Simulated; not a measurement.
Consider V.

Input

```
crystal:
  lattice:
    - [2.551130326, 0.0, 0.0]
    - [-1.275565163, 2.2093436706, 0.0]
    - [0.0, 0.0, 4.6269143324]
  atoms:
    - { symbol: V, position: [0.3333333333, 0.6666666667, 0.25], spin: 2.0 }
    - { symbol: V, position: [0.6666666667, 0.3333333333, 0.75], spin: 2.0 }
hamiltonian:
  xc: pbe
  pseudopotentials: { kind: paw }
magnetization:
  spin_polarized: true
kpoints:
  mp_grid: { grid: [12, 12, 6] }
scf:
  occupations: { method: fermi_dirac, width: 0.05 }
output:
  forces: true
  stress: true
  eigenvalues: true
  write_density: true
  write_potential: true
  elf: true
  volumetric_format: npy
```

Run with:

```sh
dft run input.yaml --threads 2 --pin off --max-ram 5120MiB --backend cpu --events-out ev --progress --plain --runs-dir out
```

Below, planes, directions and counts refer to the conventional cell (a = 2.55 Å, b = 2.55 Å, c = 4.63 Å, α = 90.00°, β = 90.00°, γ = 120.00°).

Space group P6₃/mmc; a cell that goes back to a database of computed crystals (as listed there, or changed since), not necessarily the ambient phase; computed pressure about 11 GPa in this cell; the program warned that a starting moment wasn't kept; spin-polarised, but the moments vanished.

All numbers below come from an electronic-structure code, Kohn-Sham DFT of a periodic cell, PBE, built-in PAW.

Q: What will maps of the valence pseudo-density and electron localisation function show?

A: V–V (2.55 Å): the density is about 0.32 e/Å³ at the midpoint; the ELF is about 0.25 at the midpoint; no shared electron pair shows on this line.

Q: Does the calculation give a band gap?

A: It is gapless in this calculation (a metal or semimetal).

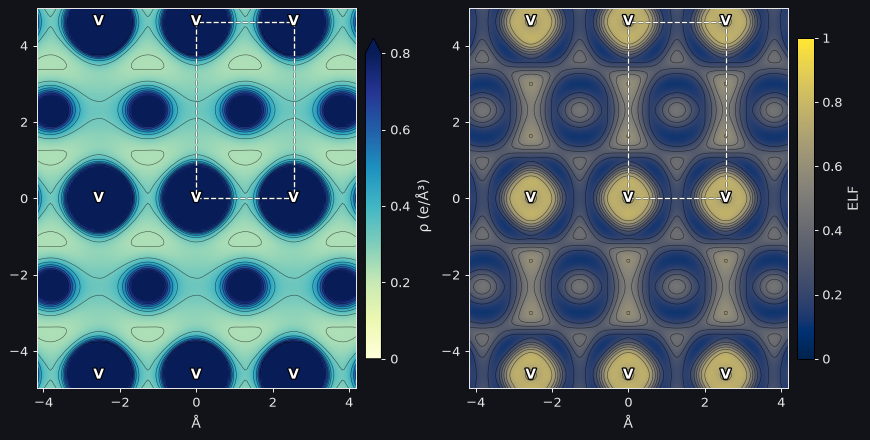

Computed valence pseudo-density and electron localisation function on the (100) plane of the conventional cell, in this order. Atoms just off the plane (V, 0.7 Å away) can leave unmarked features too.

Core electrons are frozen (PAW), and the valence fields are smoothed inside the atomic spheres.

Run time: the PBE single point behind this (2 atoms in its input) took 3.1 s (wall time) on 2 threads of Arm Neoverse V2, with a peak memory of 0.36 GiB. The host was shared with other jobs. The program was a development build.
